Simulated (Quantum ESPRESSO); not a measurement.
**HfC: 7 runs along one coordinate**

System: HfC (Fm-3m, 2 atoms in the cell).
Method: Kohn-Sham DFT of a periodic cell, LDA, PseudoDojo 0.4.1 SR LDA standard, no spin polarisation (Quantum ESPRESSO 7.5).

The 7 runs differ only in the geometry, by an even scaling of the cell at fixed fractional positions. The structure derives from an entry of the Crystallography Open Database.

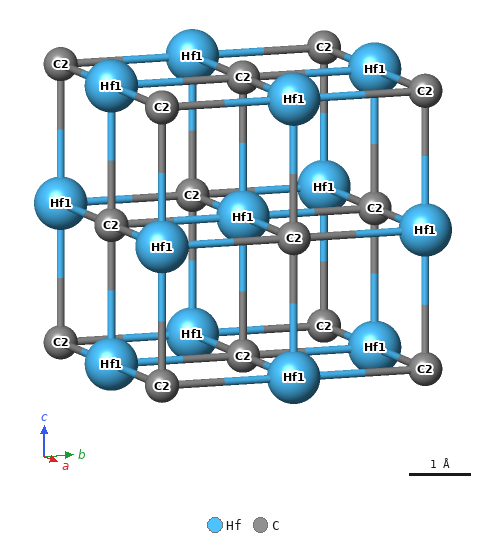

Figure 1. The structure of run 4 (ball-and-stick view of the cell 4 times as large as that of the calculation, set on its symmetry axes, seen slightly off an axis; atoms are numbered from 1 in the order of the input).

### Input of run 4
```
&CONTROL
  calculation = 'scf'
  prefix = 'pwscf'
  outdir = './tmp'
  pseudo_dir = './pseudo'
  tprnfor = .true.
  tstress = .true.
  disk_io = 'nowf'
/
&SYSTEM
  ibrav = 0
  nat = 2
  ntyp = 2
  ecutwfc = 82
  nbnd = 14
  occupations = 'smearing'
  smearing = 'fd'
  degauss = 0.00367493
/
&ELECTRONS
  conv_thr = 4d-10
  electron_maxstep = 120
  mixing_beta = 0.5
/
ATOMIC_SPECIES
Hf   178.4900 Hf.upf
C     12.0110 C.upf
CELL_PARAMETERS angstrom
   0.0000000000    2.3250000000    2.3250000000
   2.3250000000    0.0000000000    2.3250000000
   2.3250000000    2.3250000000    0.0000000000
ATOMIC_POSITIONS crystal
Hf     0.5000000000    0.5000000000    0.5000000000
C      0.0000000000    0.0000000000    0.0000000000
K_POINTS automatic
10 10 10 0 0 0
```

Command:
```bash
OMP_NUM_THREADS=1 pw.x -in pw.in > pw.out
```

Run 5 differs from it as follows:
```diff
-   0.0000000000    2.3250000000    2.3250000000
-   2.3250000000    0.0000000000    2.3250000000
-   2.3250000000    2.3250000000    0.0000000000
+   0.0000000000    2.3403977997    2.3403977997
+   2.3403977997    0.0000000000    2.3403977997
+   2.3403977997    2.3403977997    0.0000000000
```

### Results, with one run withheld

```tsv
run	volume per atom (Å³)	free energy per atom, from the lowest run given (meV)	pressure (GPa)
1	11.814	0.00	1.25
2	12.065	2.34	−4.26
3	12.317	12.87	−9.21
4	12.568	30.78	−13.66
5	12.819	?	?
6	13.071	85.83	−21.28
7	13.322	121.71	−24.52
```

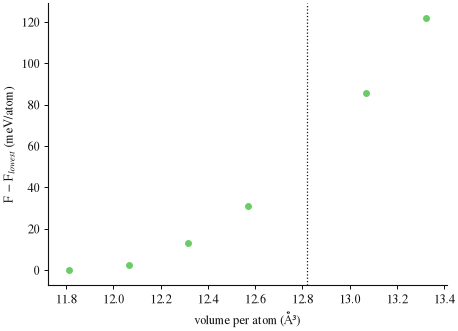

Figure 2. Free energy per atom of the runs given; the dotted line marks run 5.

Fit the runs given and predict run 5.

A cubic polynomial in V^(−2/3) (the Birch–Murnaghan form), fitted to the 6 runs given, misses them by at most 0.02 meV per atom. With x = V^(−2/3) − 0.18559 Å⁻², it reads F = 25.814 − 7925.7 x + 6.0349e+05 x² − 79403 x³ (meV per atom). At run 5 it gives 55.25 meV per atom, and the run itself gives 55.32. The slope of the fit gives a pressure −dF/dV of −17.60 GPa there, and the run prints −17.67 GPa. The two needn't agree exactly: the fit is approximate, and the printed stress carries an error of its own. The fit has its minimum at 11.871 Å³ per atom, where V d²F/dV² gives 267 GPa: the bulk modulus at this level, since symmetry fixes the shape and the positions.

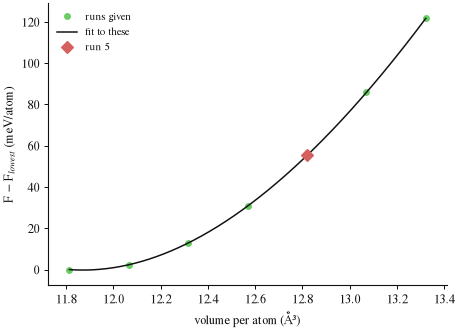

Figure 3. The fit and the withheld run.

### Some lines of the output (run 5)
```
[...]
     total energy              =    -124.86743594 Ry
     total energy              =    -125.05846976 Ry
     total energy              =    -125.10751146 Ry
     total energy              =    -125.10920996 Ry
     total energy              =    -125.10923436 Ry
     total energy              =    -125.10924442 Ry
     total energy              =    -125.10924475 Ry
     total energy              =    -125.10924501 Ry
     total energy              =    -125.10924506 Ry
     the Fermi energy is    14.7538 ev
!    total energy              =    -125.10924506 Ry
     The total energy is F=E-TS. E is the sum of the following terms:
     Computing stress (Cartesian axis) and pressure
          total   stress  (Ry/bohr**3)                   (kbar)     P=     -176.74
```

Notes: Spin–orbit coupling is left out, which matters for Hf.

Time and hardware: 7 timed runs behind this (LDA single point; inputs of 2 atoms) took 20 to 34 s of wall time each (median 24 s), on one thread of Arm Neoverse V1. The hosts were shared, so the times are rough.
